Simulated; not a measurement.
System: Al (slab).

Input

```
crystal:
  lattice:
    - [17.0366954455, 0.0, 0.0]
    - [-1.4197246205, 2.4590351754, 0.0]
    - [0.0, 0.0, 21.2736023877]
  atoms:
    - { symbol: Al, position: [0.0, 0.0, 0.0705099199] }
    - { symbol: Al, position: [0.0555555556, 0.6666666667, 0.1794900801] }
    - { symbol: Al, position: [0.1111111111, 0.3333333333, 0.2884702403] }
    - { symbol: Al, position: [0.1666666667, 1.0, 0.0705099199] }
    - { symbol: Al, position: [0.2222222222, 0.6666666667, 0.1794900801] }
    - { symbol: Al, position: [0.2777777778, 0.3333333333, 0.2884702403] }
    - { symbol: Al, position: [0.3333333333, 1.0, 0.0705099199] }
    - { symbol: Al, position: [0.3888888889, 0.6666666667, 0.1794900801] }
    - { symbol: Al, position: [0.4444444444, 0.3333333333, 0.2884702403] }
    - { symbol: Al, position: [0.5, 1.0, 0.0705099199] }
    - { symbol: Al, position: [0.5555555556, 0.6666666667, 0.1794900801] }
    - { symbol: Al, position: [0.6111111111, 0.3333333333, 0.2884702403] }
    - { symbol: Al, position: [0.6666666667, 1.0, 0.0705099199] }
    - { symbol: Al, position: [0.7222222222, 0.6666666667, 0.1794900801] }
    - { symbol: Al, position: [0.7777777778, 0.3333333333, 0.2884702403] }
    - { symbol: Al, position: [0.8333333333, 1.0, 0.0705099199] }
    - { symbol: Al, position: [0.8888888889, 0.6666666667, 0.1794900801] }
    - { symbol: Al, position: [0.9444444444, 0.3333333333, 0.2884702403] }
    - { symbol: Al, position: [0.0, 0.0, 0.3974504006] }
    - { symbol: Al, position: [0.1666666667, 0.0, 0.3974504006] }
    - { symbol: Al, position: [0.3333333333, 0.0, 0.3974504006] }
    - { symbol: Al, position: [0.5, 0.0, 0.3974504006] }
    - { symbol: Al, position: [0.6666666667, 0.0, 0.3974504006] }
    - { symbol: Al, position: [0.8333333333, 0.0, 0.3974504006] }
basis:
  ecutwfc: 420
kpoints:
  mp_grid: { grid: [2, 12, 1] }
hamiltonian:
  xc: pbesol
scf:
  occupations: { method: gaussian, width: 0.1 }
output:
  forces: true
  eigenvalues: true
  populations: true
  write_density: true
  write_potential: true
  elf: true
  volumetric_format: npy
relax:
  adjacent_minimum: "off"
  f_tol: 0.02
  max_steps: 45
  constraints: [{ sites: [0, 1, 3, 4, 6, 7, 9, 10, 12, 13, 15, 16] }]
efield:
  axis: 3
  dipole_correction: true
  ramp_width: 0.04
```

Command:

```sh
dft run input.yaml --threads 4 --pin off --max-ram 11264MiB --backend cpu --events-out ev --progress --plain --runs-dir out
```

Method: DFT PBEsol, scalar-relativistic, plane waves, PAW.

What can the converged valence pseudo-density and electron localisation function tell about the bonding?

Answer. Al–Al (2.84 Å): the density is about 0.21 e/Å³ at the midpoint; the ELF peaks at about 0.70 between the atoms.

Does the calculation make it a metal, or give it a gap?

Answer. It has no gap at the Fermi level in this calculation.

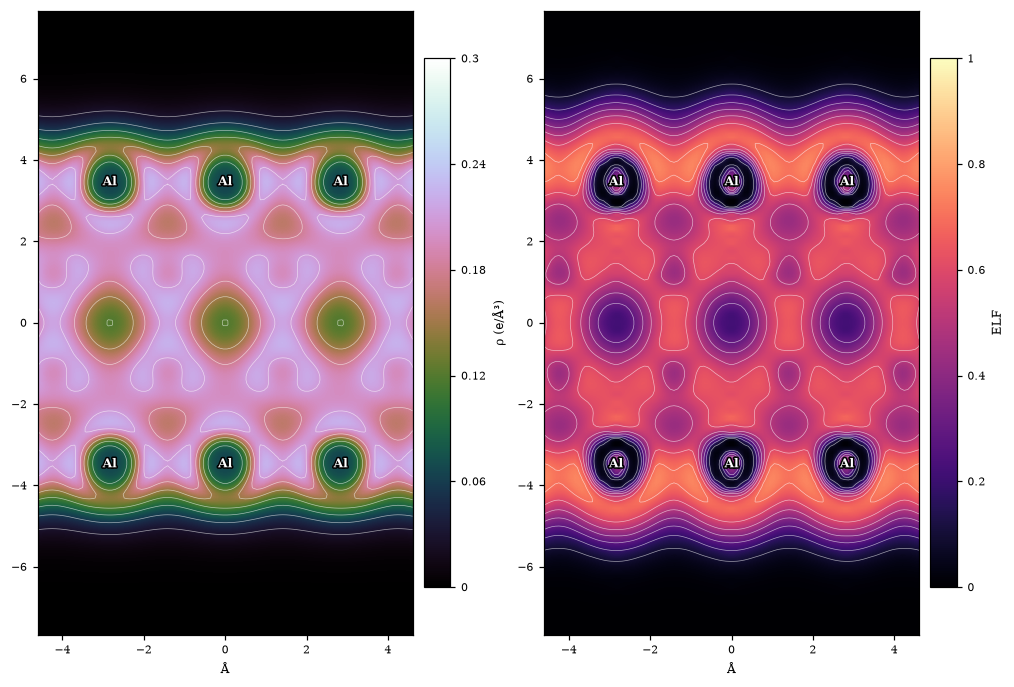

Computed valence pseudo-density and electron localisation function on the (100) plane of the calculation cell, a cut from vacuum to vacuum, in this order. Atoms just off the plane (Al, 0.8 Å away) can leave unmarked features too.

The density is the valence pseudo-density of a PAW calculation; it isn't the true density close to the nuclei.

A run of the PBEsol relaxation behind this (24 atoms in its input) took 34 s (wall time) on 4 threads of Intel Xeon 6975P-C (Granite Rapids), with a peak memory of 1.6 GiB. The host was shared, and the program was a development build.
